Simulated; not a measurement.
BaS2

Input file:

```
crystal:
  lattice:
    - [8.9851287413, 0.0, 0.0]
    - [0.0, 4.6383599805, 0.0]
    - [-4.1575674465, 0.0, 7.860665551]
  atoms:
    - { symbol: Ba, position: [0.0, 0.1404759275, 0.75] }
    - { symbol: Ba, position: [0.0, 0.8595240725, 0.25] }
    - { symbol: Ba, position: [0.5, 0.6404759275, 0.75] }
    - { symbol: Ba, position: [0.5, 0.3595240725, 0.25] }
    - { symbol: S, position: [0.6581798198, 0.8568552494, 0.5221005127] }
    - { symbol: S, position: [0.8418201802, 0.3568552494, 0.9778994873] }
    - { symbol: S, position: [0.3418201802, 0.1431447506, 0.4778994873] }
    - { symbol: S, position: [0.1581798198, 0.6431447506, 0.0221005127] }
    - { symbol: S, position: [0.1581798198, 0.3568552494, 0.5221005127] }
    - { symbol: S, position: [0.3418201802, 0.8568552494, 0.9778994873] }
    - { symbol: S, position: [0.8418201802, 0.6431447506, 0.4778994873] }
    - { symbol: S, position: [0.6581798198, 0.1431447506, 0.0221005127] }
basis:
  ecutwfc: 420
kpoints:
  mp_grid: { grid: [4, 6, 4] }
hamiltonian:
  xc: lda
scf:
  occupations: { method: gaussian, width: 0.02 }
output:
  forces: true
  stress: true
  eigenvalues: true
  write_density: true
  write_potential: true
  elf: true
  volumetric_format: npy
```

Launched as:

```sh
dft run input.yaml --threads 1 --pin off --max-ram 2560MiB --backend cpu --events-out ev --progress --plain --runs-dir out
```

Below, planes, directions and counts refer to the conventional cell (a = 8.99 Å, b = 4.64 Å, c = 8.89 Å, α = 90.00°, β = 117.87°, γ = 90.00°).

Space group C2/c.

The calculation used an electronic-structure code, DFT LDA, scalar-relativistic, plane waves, PAW.

In a PAW calculation such maps are meaningful between the atoms, not at the nuclei.

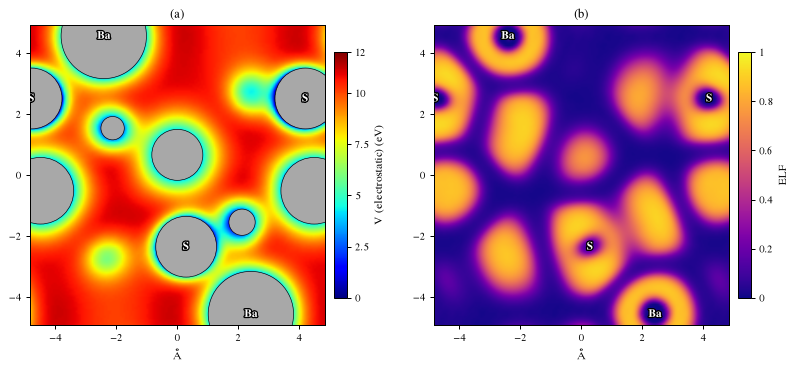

Figure 1. (a) electrostatic potential (local pseudopotential plus Hartree) felt by an electron; (b) ELF on the (011) plane of the conventional cell. Grey discs cover the atomic cores in the potential map.

Q: Interpret the plot.

A: The plane passes through Ba and S nuclei.
Atoms just off the plane (Ba, 0.9 Å away and S, 0.9 Å away) can leave unmarked features too.
Ba–S (3.07 Å): the ELF peaks at about 0.85 in the valence shell of S, 0.8 Å from its nucleus, and drops to about 0.15 between the two atoms; a closed-shell, largely ionic contact.
Ba–S (3.13 Å): the ELF peaks at about 0.90 in the valence shell of S, 0.8 Å from its nucleus, and drops to about 0.15 between the two atoms; a largely ionic contact.
The features right at Ba lie inside the PAW spheres, where the map follows smoothed inner orbitals and isn't to be read closely.
Outside the cores the potential energy rises away from the atoms and is highest about 2.1 Å from the nearest atoms; its zero is arbitrary.

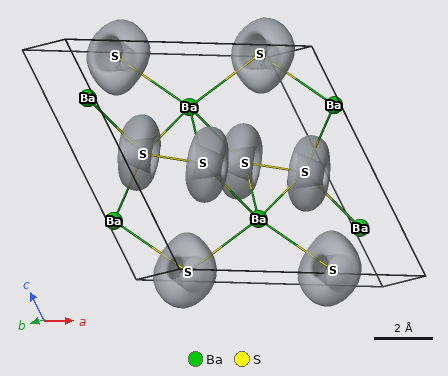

Figure 2. Isosurface of the ELF at 0.8 (grey), seen at an oblique angle. Core shells and regions of very low density are left out. Sticks mark near contacts.

Q: Identify the bonds, lone pairs and shells in this picture.

A: The surface consists of eight regions wrapped around S (the valence shell of each), counted in one cell of 12 atoms. Regions shared between cells count once. Along the contacts the grid gives the following. S–S (2.11 Å): the ELF peaks at about 0.75 between the atoms.

Q: Metal or insulator at this level of theory?

A: It is gapped, with a Kohn–Sham gap of 1.4 eV at the computed k-points, an upper bound to the gap of this method.

Run time: a run of the LDA single point behind this (12 atoms in its input) took 50 s of wall time on one thread of Arm Neoverse V2, with a peak memory of 0.75 GiB. The host was shared, so the time is rough. The program was a development build.
